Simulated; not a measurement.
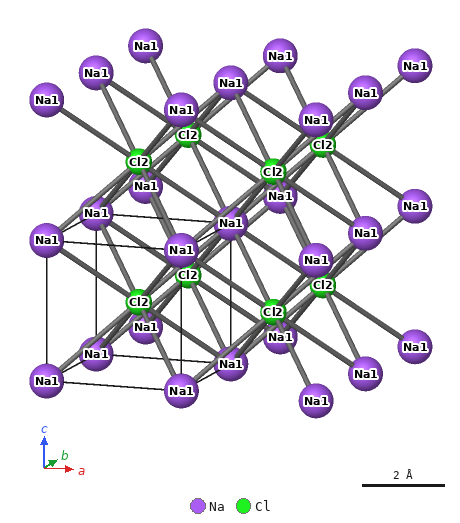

The starting point is a symmetric starting cell of NaCl. Style: ball-and-stick. Shown: the cell of the calculation, repeated 2 × 2 × 2 with one cell outlined, slightly off an axis.

All numbers below come from DFT PBEsol, scalar-relativistic, plane waves, PAW. (plane-wave cutoff 420 eV; k-point mesh 6 × 6 × 6; occupations gaussian; smearing width 0.02 eV; no spin polarisation)

Change: The cell is strained by +1.4 % along [1 −1 −1] and −1.6 % across it (volume −1.8 %), the atoms keeping their fractional coordinates. No relaxation follows. The starting cell wasn't computed here and needn't be at equilibrium, so the pressure needn't be due to the change alone.

Q: Predict the response.

A: Among the bonded contacts that change: Cl–Na 3.033 → 2.995 to 3.076 Å. The space group (tolerance 0.01 Å) goes from Pm-3m (No. 221) to R-3m (No. 166). The pressure is −0.8 GPa (not all of it need come from the change, since the unchanged cell can be under pressure at this level too). The principal stresses (compression positive) are −0.7 GPa along [1 −1 −1] and −0.8 GPa across it. All forces vanish by symmetry.

Drawn alike, the variant:

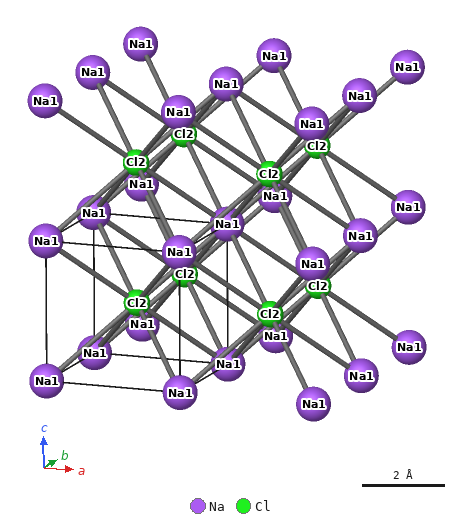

Run time: the PBEsol single point behind this (2 atoms in its input) took 2.7 s (wall time) on one thread (processor not recorded). Launch command: `dft run input.yaml --threads 1 --pin off --max-ram 1331MiB --backend cpu --events-out ev --progress --plain --runs-dir out`. The program was a development build.
